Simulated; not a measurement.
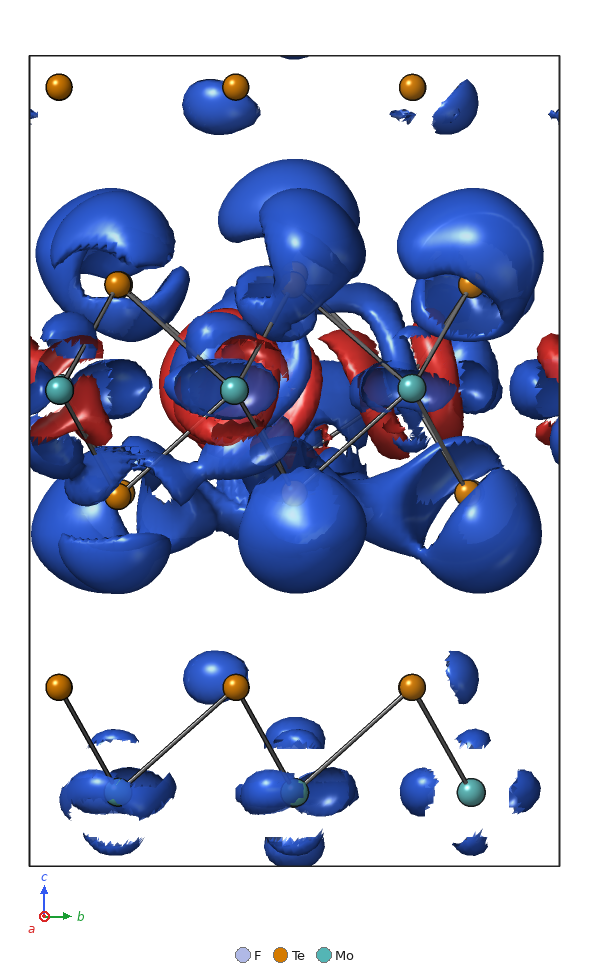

Figure 1: F on a tellurium site in Te2Mo (54-site supercell, charge +1 at the neutral defect's positions). Change of density from the neutral defect, for each electron removed, positive where density is lost: blue surfaces at +0.0015 and red ones at −0.0015 1/Å³, in the supercell (defect at the centre) seen along the a axis (the regions close to the nuclei are left out). Cores are masked to 0.6 Å (F), 0.9 Å (Te) and 1.0 Å (Mo).

Host space group P6_3/mmc; k mesh 3×3×1, Gaussian smearing of 0.05 eV; spin-polarised; the charge is compensated by a uniform background, with no correction for the cell's size. The F atom has relaxed 0.5 Å away from where it was put; distances are from its end position. The defect started at one place with small seeded moments; other sites and spin states weren't tried.

Theory: DFT PBE, scalar-relativistic, plane waves, PAW.

Core electrons are frozen (PAW), so the fields are smoothed inside the atomic spheres.

Question: Where does the charge come from or go?

Answer: The map is the change of the whole density, so it holds the host's screening as well as the carrier: about 15 % of it stands above the even share that like atoms far from the site hold, and under 10 % lies on the four atoms within 2.3 Å of the site, out of 54.
Shares are sums over atomic cells sized by the Bader volumes.
The moment goes from 0.6 to 0.0 μB; a value that isn't whole means levels partly filled under the smearing.
The neutral cell has no gap at its Fermi level: its highest electrons sit in a partly filled band, so moments needn't be whole; PBE's narrow gaps, its spreading of carriers and the small cell can add to this.

Timing: 4 timed runs behind this (inputs of 54 atoms) took 10 s to 22 min of wall time each, on 8 threads of Intel Xeon 6975P-C (Granite Rapids). Launch command: `dft run input.yaml --threads 8 --pin off --max-ram 16384MiB --backend cpu --events-out ev --progress --plain --runs-dir out`. The machines were shared, so the times are rough. The program was a development build.
